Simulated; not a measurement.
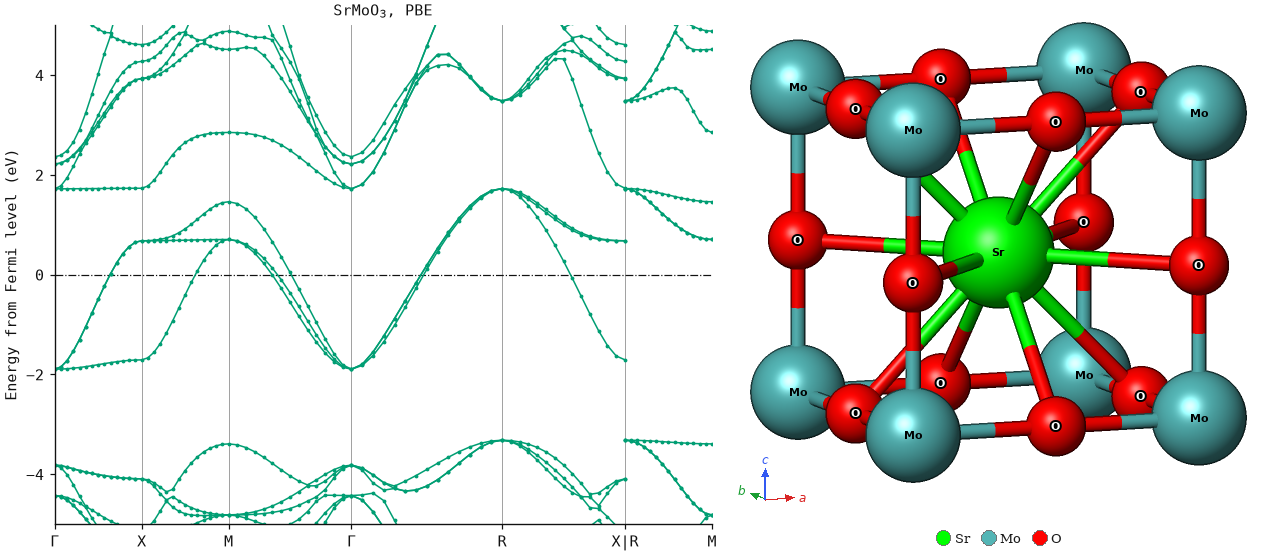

Band structure, beside the structure. Energies are counted from the Fermi level.

Input of the run:

```
crystal:
  lattice:
    - [3.9966788657, 0.0, 0.0]
    - [0.0, 3.9966788657, 0.0]
    - [0.0, 0.0, 3.9966788657]
  atoms:
    - { symbol: Sr, position: [0.5, 0.5, 0.5] }
    - { symbol: Mo, position: [0.0, 0.0, 0.0] }
    - { symbol: O, position: [0.5, 0.0, 0.0] }
    - { symbol: O, position: [0.0, 0.5, 0.0] }
    - { symbol: O, position: [0.0, 0.0, 0.5] }
basis:
  ecutwfc: 420
kpoints:
  mp_grid: { grid: [10, 10, 10] }
  band_path:
    path:
      - [[0.0, 0.0, 0.0], [0.0, 0.5, 0.0], [0.5, 0.5, 0.0], [0.0, 0.0, 0.0], [0.5, 0.5, 0.5], [0.0, 0.5, 0.0]]
      - [[0.5, 0.5, 0.5], [0.5, 0.5, 0.0]]
    npoints: 14
hamiltonian:
  xc: pbe
scf:
  occupations: { method: gaussian, width: 0.1 }
  n_extra_bands: 12
output:
  forces: true
  stress: true
  eigenvalues: true
  populations: true
  dos: { projected: true, de: 0.02, nscf_kmesh: { grid: [15, 15, 15] } }
  bader: true
  write_density: true
  write_potential: true
  elf: true
  volumetric_format: npy
```

Run as:
```bash
dft run input.yaml --threads 1 --pin off --max-ram 2560MiB --backend cpu --events-out ev --progress --plain --runs-dir out
```

Q: Metal, semiconductor or insulator?

A: A metal: 3 bands cross the Fermi level along this path.

Q: On which lines of the path do bands cross the Fermi level?

A: Bands cross the Fermi level on Γ–X, X–M, M–Γ, Γ–R and R–X, and not on R–M.

Q: Which levels at Γ lie nearest to the Fermi level?

A: At Γ the nearest levels lie 1.90 eV below and 1.72 eV above the Fermi level.

Cost: a run of the PBE single point behind this (5 atoms in its input) needed 48 s on one thread of Arm Neoverse V2. The host was shared with other jobs. The program was a development build.
